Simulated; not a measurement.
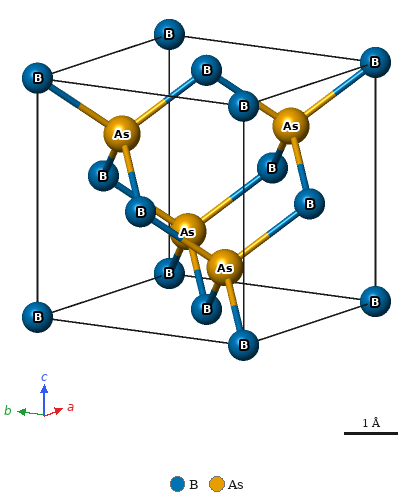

Lattice vibrations of solid BAs relaxed at 20 GPa, at the zone centre. A ball-and-stick model of the conventional cell (4 times the calculation's cell), seen from a free direction. Lengths and directions refer to the drawn axes.

Theory: DFT PBE, scalar-relativistic, plane waves, PAW.

The input:
```yaml
crystal:
  lattice:
    - [0.0, 2.3109166251, 2.3109166251]
    - [2.3109166251, 0.0, 2.3109166251]
    - [2.3109166251, 2.3109166251, 0.0]
  atoms:
    - { symbol: B, position: [0.0, 0.0, 0.0] }
    - { symbol: As, position: [0.75, 0.75, 0.75] }
basis:
  ecutwfc: 420
kpoints:
  mp_grid: { grid: [10, 10, 10] }
hamiltonian:
  xc: pbe
scf:
  occupations: { method: fixed }
output:
  eigenvalues: true
phonons:
  method: dfpt
  dielectric: true
  rigid_motions: translations
  eigenvectors: true
```

Run as
```bash
dft run input.yaml --threads 1 --pin off --max-ram 3072MiB --backend cpu --events-out ev --progress --plain --runs-dir out
```

Frequencies are those without the non-analytic (LO–TO) term.

Give the spectrum at this point.

The calculation's cell holds 2 atoms, so there are 3 optical modes, in 1 level. The optical modes span T₂. No level is unstable.

```csv
level,symmetry,frequency (cm⁻¹),activity
1,T₂,762,infrared- and Raman-active
```

The displacement patterns (one member of each degenerate set):

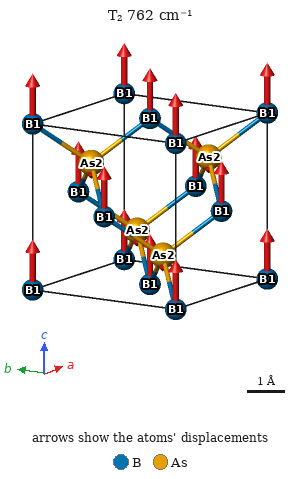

Run time: the PBE phonon run behind this took 58 s of wall time on one thread of Intel Xeon Platinum 8259CL (Skylake/Cascade Lake), with a peak memory of 0.6 GiB. The host was shared with other jobs. The program was a development build.
